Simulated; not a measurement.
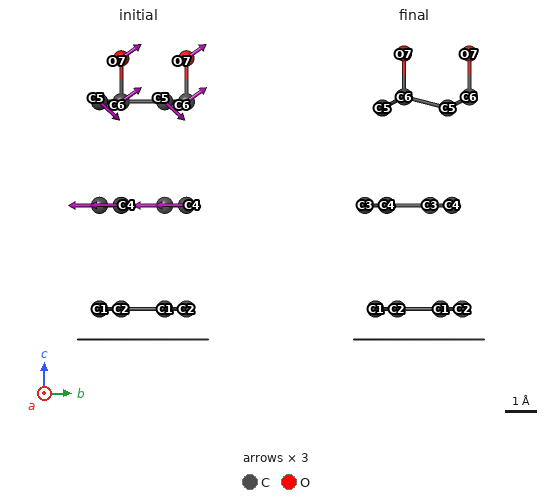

The structure of a slab of composition C$_{6}$O (cut from the Fmmm phase) before (left) and after (right) a constrained relaxation, at one scale. The purple arrows give the displacements, magnified 3 times.

Style: ball-and-stick. Shown: the 3 × 2 repeat of the cell, outlined in the plane, without the vacuum, along the a axis.

Case: O put at a top C site. The slab is the (0 0 1) face of C with O on it. 2 atoms are held fixed.

Method: DFT PBE+D3(BJ), scalar-relativistic, plane waves, PAW.

Input
```yaml
crystal:
  lattice:
    - [2.4656258796, 0.0, 0.0]
    - [-1.2328129398, 2.1341717713, 0.0]
    - [0.0, 0.0, 25.7842703304]
  atoms:
    - { symbol: C, position: [0.6666996624, 0.3333993247, 0.3296583495] }
    - { symbol: C, position: [0.3333003376, 0.6666006753, 0.3296583495] }
    - { symbol: C, position: [0.1666996624, 0.3333993247, 0.4612166648] }
    - { symbol: C, position: [0.8333003376, 0.6666006753, 0.4612166648] }
    - { symbol: C, position: [0.6666996624, 0.3333993247, 0.59277498] }
    - { symbol: C, position: [0.3333003376, 0.6666006753, 0.59277498] }
    - { symbol: O, position: [0.3333003376, 0.6666006753, 0.6478473161], spin: 2.0 }
basis:
  ecutwfc: 420
kpoints:
  mp_grid: { grid: [12, 12, 1] }
hamiltonian:
  xc: pbe
  dispersion: d3bj
scf:
  occupations: { method: gaussian, width: 0.05 }
output:
  forces: true
  eigenvalues: true
  populations: true
  write_density: true
  write_potential: true
  elf: true
  volumetric_format: npy
magnetization:
  spin_polarized: true
relax:
  adjacent_minimum: "off"
  f_tol: 0.03
  max_steps: 70
  constraints: [{ sites: [0, 1] }]
efield:
  axis: 3
  dipole_correction: true
  ramp_width: 0.04
```

Run as
```bash
dft run input.yaml --threads 1 --pin off --max-ram 2560MiB --backend cpu --events-out ev --progress --plain --runs-dir out
```

### Summarise the run.

The energy falls by 0.657 eV per cell of the calculation in 9 accepted moves (11 points after the start). The largest force component goes from 3.2 to 0.016 eV/Å. The line search rejected the trial step at point 3 of the run, counted from 0. 1 step only repeated the SCF at the same geometry. The forces were under the threshold at step 7 (counted from 0), but the run went on from there. The largest moves, 0.35 Å, are those of C3 and C4. C3 goes within the plane. By element the largest moves are C 0.35 Å, O 0.27 Å. The lattice vectors keep their values. Among the contacts that change: C5–C6 1.423 → 1.470 Å. Among the angles between lasting bonds that change: C5–C6–O7 90.0° → 104.6°, C5–C6–O7 90.0° → 104.4°, C6–C5–C6 120.0° → 114.0°. The program noted that the starting moments weren't kept. Cost: 8.5 min on 1 thread of Intel(R) Xeon(R) Platinum 8259CL CPU @ 2.50GHz (Skylake/Cascade Lake) (shared host), peak memory 0.58 GiB.

Limits of the set-up: the periodic images lie only 2.5 Å apart, so the values are limited by the cell's size.
